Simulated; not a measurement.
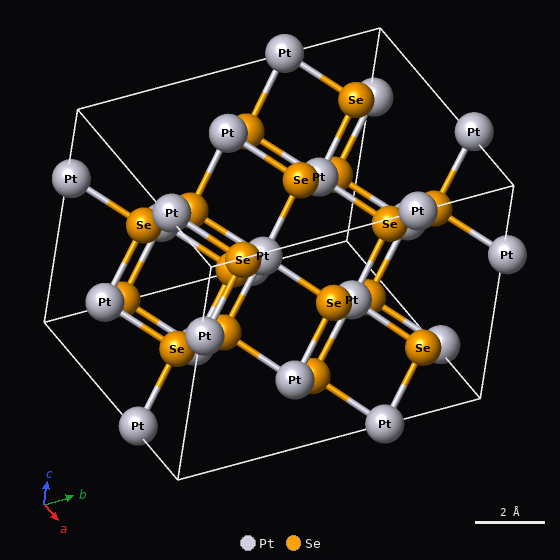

A ball-and-stick rendering, viewed from a general direction. The lines enclose the supercell; boundary atoms appear with their images. The host is PtSe2, in a cell of 27 sites, and the cell carries a charge of +1.

Question: Which defect is modelled here, and what are its neighbours?

Answer: A selenium vacancy. Around the empty site lie three Pt at about 2.5 Å.

Method: DFT PBE, scalar-relativistic, plane waves, PAW; cutoff 420 eV, a 2×2×2 k-point grid, Gaussian smearing of 0.01 eV, collinear spins.

Question: Does the calculation give a net moment?

Answer: Yes, a net moment of 0.5 μB per cell in this solution, though bands are partly filled on the k-mesh, so it needn't be a moment of the defect.

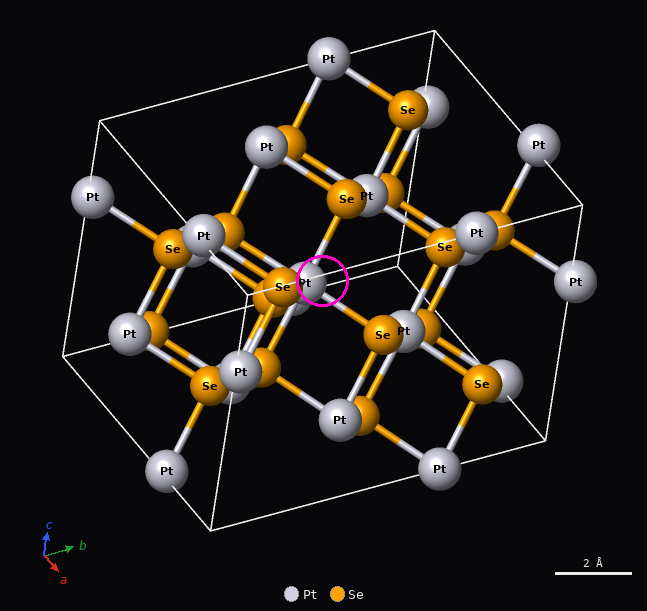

The same cell with a ring at the defect's site.

The atoms were relaxed in the host's cell with DFT PBE, scalar-relativistic, plane waves, PAW.

Cost: the PBE relaxation behind this (26 atoms in its input) took 8.2 min (wall time) on 4 threads of AMD EPYC 7R43 (Zen 3), with a peak memory of 3.9 GiB. The machine was shared with other jobs. The program was a development build.
